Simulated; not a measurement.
**Ga15CuAs16 (cell with a defect): density, localisation and related maps**

Input

```
crystal:
  lattice:
    - [5.6579528202, 5.6579528202, -5.6579528202]
    - [-5.6579528202, -5.6579528202, -5.6579528202]
    - [-5.6579528202, 5.6579528202, 5.6579528202]
  atoms:
    - { symbol: Cu, position: [0.2364393081, -0.012928594, 0.737745789], spin: 2.0 }
    - { symbol: Ga, position: [0.5, 0.75, 0.75] }
    - { symbol: Ga, position: [0.75, 0.5, 0.75] }
    - { symbol: Ga, position: [0.75, 0.0, 0.25] }
    - { symbol: Ga, position: [0.0, 1.0, 0.0] }
    - { symbol: Ga, position: [0.25, 0.75, 0.0] }
    - { symbol: Ga, position: [0.5, 0.5, 0.0] }
    - { symbol: Ga, position: [0.75, 0.25, 0.0] }
    - { symbol: Ga, position: [0.0, 0.25, 0.75] }
    - { symbol: Ga, position: [0.5, 0.0, 0.5] }
    - { symbol: Ga, position: [0.75, 0.75, 0.5] }
    - { symbol: Ga, position: [0.0, 0.75, 0.25] }
    - { symbol: Ga, position: [0.25, 0.5, 0.25] }
    - { symbol: Ga, position: [0.5, 0.25, 0.25] }
    - { symbol: Ga, position: [0.0, 0.5, 0.5] }
    - { symbol: Ga, position: [0.25, 0.25, 0.5] }
    - { symbol: As, position: [0.2451014153, -0.0037933791, -0.0061210039] }
    - { symbol: As, position: [0.5, 0.75, 0.0] }
    - { symbol: As, position: [0.75, 0.5, 0.0] }
    - { symbol: As, position: [0.75, 0.0, 0.5] }
    - { symbol: As, position: [0.0, 0.0, 0.25] }
    - { symbol: As, position: [0.25, 0.75, 0.25] }
    - { symbol: As, position: [0.5, 0.5, 0.25] }
    - { symbol: As, position: [0.75, 0.25, 0.25] }
    - { symbol: As, position: [0.0, 0.25, 0.0] }
    - { symbol: As, position: [0.503641357, 0.0042516516, 0.7493353351] }
    - { symbol: As, position: [0.75, 0.75, 0.75] }
    - { symbol: As, position: [0.0121308762, 0.7671552702, 0.513011129] }
    - { symbol: As, position: [0.25, 0.5, 0.5] }
    - { symbol: As, position: [0.5, 0.25, 0.5] }
    - { symbol: As, position: [0.0, 0.5, 0.75] }
    - { symbol: As, position: [0.2443250857, 0.2322677398, 0.7316030157] }
  host:
    lattice:
      - [0.0, 2.8289764101, 2.8289764101]
      - [2.8289764101, 0.0, 2.8289764101]
      - [2.8289764101, 2.8289764101, 0.0]
    atoms:
      - { symbol: Ga, position: [0.0, 0.0, 0.0] }
      - { symbol: As, position: [0.75, 0.75, 0.75] }
basis:
  ecutwfc: 420
  xc_grid: 2
kpoints:
  mp_grid: { grid: [3, 3, 3], shift: [0.0, 0.0, 0.0] }
hamiltonian:
  xc: pbesol
scf:
  occupations: { method: gaussian, width: 0.02 }
output:
  forces: true
  stress: false
  eigenvalues: true
  populations: true
  charged_corrections:
    defect_position: [0.25, 0.0, 0.75]
    epsilon: [[16.1952, 0.0, 0.0], [0.0, 16.1952, 0.0], [0.0, 0.0, 16.1952]]
  write_density: true
  write_potential: true
  elf: true
  volumetric_format: npy
magnetization:
  spin_polarized: true
relax:
  adjacent_minimum: "off"
  f_tol: 0.025
  max_steps: 45
```

Run with:

```sh
dft run input.yaml --threads 4 --pin off --max-ram 8192MiB --backend cpu --events-out ev --progress --plain --runs-dir out
```

The fields are those of the relaxed geometry.

Spin-polarised.

These are results of an electronic-structure code, DFT PBEsol, scalar-relativistic, plane waves, PAW, not measurements.

The density is the valence pseudo-density of a PAW calculation; it isn't the true density close to the nuclei.

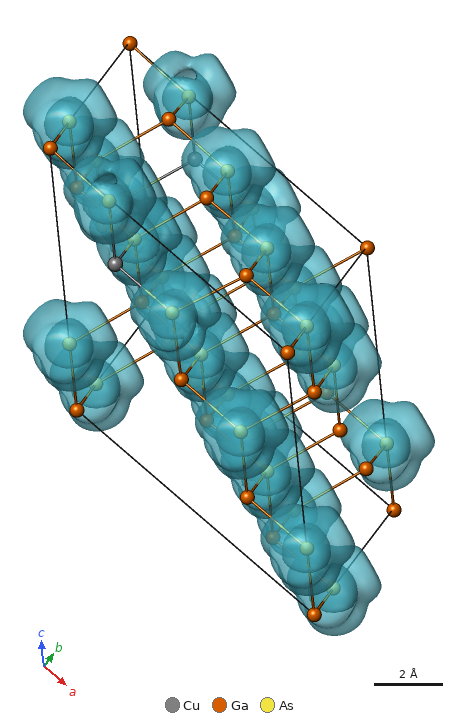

Figure 1. Isosurface of the ELF at 0.6 (cyan), seen slightly off an axis. Core shells and regions of very low density are left out. Sticks mark near contacts.

**Where are the electrons localised?**

The surface consists of 16 regions on As in which the atom's valence shell and bonds are merged, counted in one cell of 32 atoms. Any copies at cell faces, edges or corners count once. Along the contacts the grid gives the following. Cu–As (2.35 Å): the ELF is about 0.50 at the midpoint. Ga–As (2.45 Å): the ELF peaks at about 0.75 between the atoms.

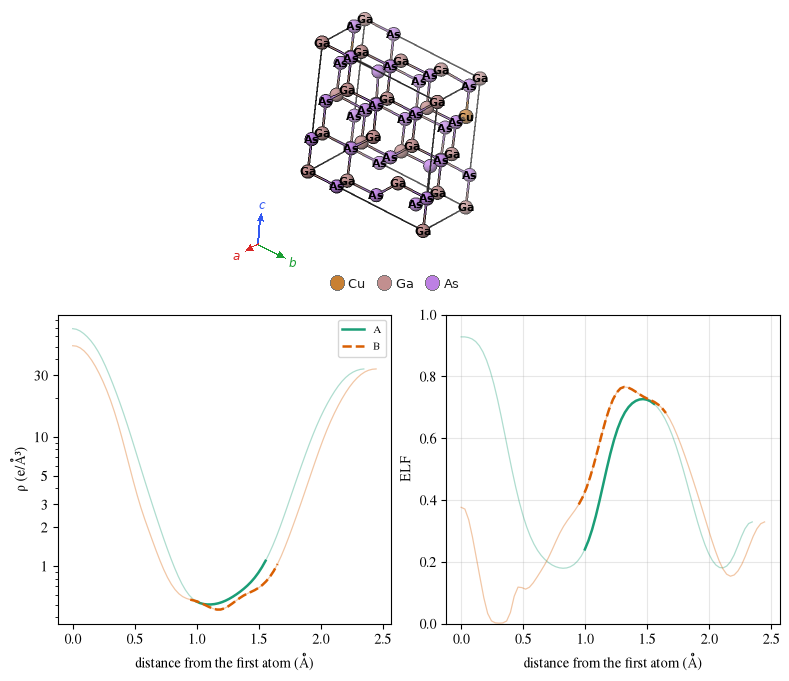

Figure 2. Valence charge density (pseudo) and electron localisation function along straight lines between neighbouring atoms. Thin, pale parts lie inside the atomic spheres. The structure is drawn too.

**Which curve belongs to which contact (Cu–As and Ga–As)? The first atom named is at distance zero.**

Curve A: Cu–As (2.35 Å): ρ is about 0.51 e/Å³ halfway; the ELF is about 0.50 at the midpoint. Curve B: Ga–As (2.45 Å): the density is about 0.47 e/Å³ at the midpoint; the ELF peaks at about 0.75 between the atoms.

**Does the calculation make it a metal, or give it a gap?**

It has no gap at the Fermi level at this level of theory.

The PBEsol relaxation behind this (32 atoms in its input) took 11 min of wall time on 4 threads of AMD EPYC 9R45 (Zen 5), with a peak memory of 6.3 GiB. The machine was shared, and the program was a development build.
